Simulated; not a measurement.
Cell and atoms:

```cif
data_structure
_symmetry_space_group_name_H-M 'F -4 3 m'
_symmetry_Int_Tables_number 216
_cell_length_a 4.4904
_cell_length_b 4.4904
_cell_length_c 4.4904
_cell_angle_alpha 90.000
_cell_angle_beta 90.000
_cell_angle_gamma 90.000
_cell_volume 90.55
loop_
_atom_site_label
_atom_site_type_symbol
_atom_site_symmetry_multiplicity
_atom_site_Wyckoff_symbol
_atom_site_fract_x
_atom_site_fract_y
_atom_site_fract_z
_atom_site_occupancy
Zn1 Zn 4 a 0.00000 0.00000 0.00000 1
O1 O 4 d 0.25000 0.25000 0.75000 1
```

**What does this file describe?**

The stoichiometry is ZnO. It is face-centred cubic, space group F-43m (No. 216). Its structure type: zinc blende (sphalerite type). Cell content: 4 Zn, 4 O, that is 4 formula units. The polyhedra are ZnO4 tetrahedra; they share corners. About every Zn there are four O in a tetrahedral arrangement at 1.94 Å. The O atoms are each bonded to four Zn in a tetrahedral arrangement at 1.94 Å. The bonds build a three-dimensional framework.

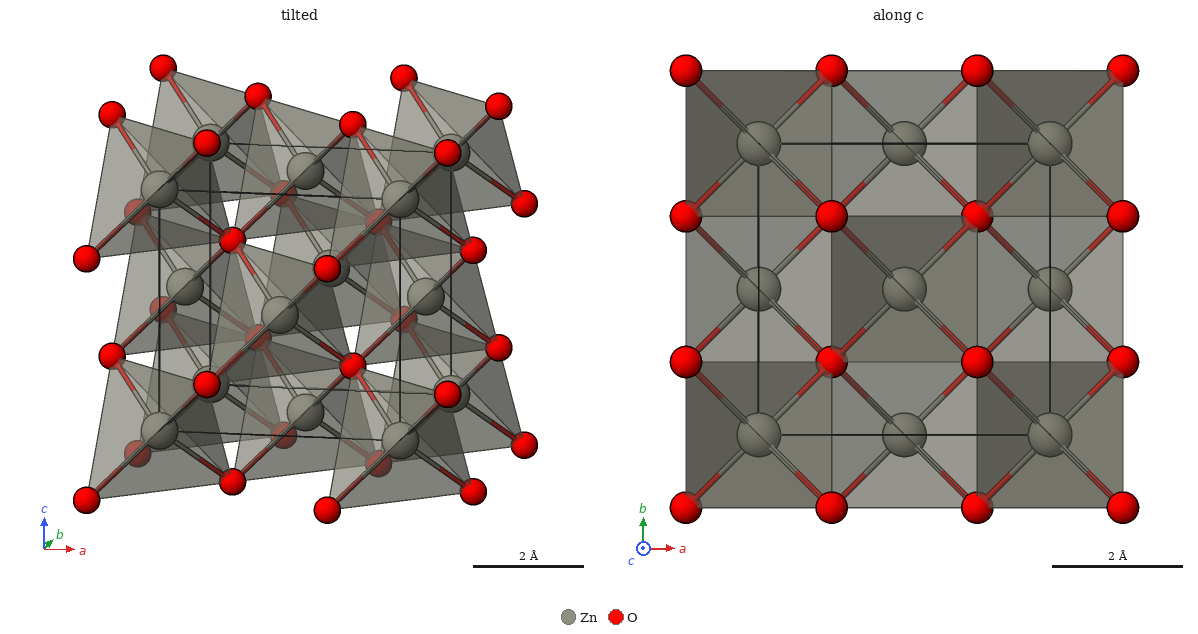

The crystal in a polyhedral representation, seen slightly off an axis and along the c axis. Lines trace the edges of the conventional unit cell. Some atoms of the next cells are drawn as well.

The cell started as a structure as deposited in the Crystallography Open Database. Relaxation method: unnamed code, DFT, LDA, plane waves, PAW.

Cost: the LDA relaxation behind this (2 atoms in its input) took 4.6 s of wall time on 2 threads of Arm Neoverse V1. Launch command: `dft run input.yaml --threads 2 --pin off --max-ram 2211MiB --backend cpu --events-out ev --progress --plain --runs-dir out`. The host was shared, so the time is rough. The program was a development build.
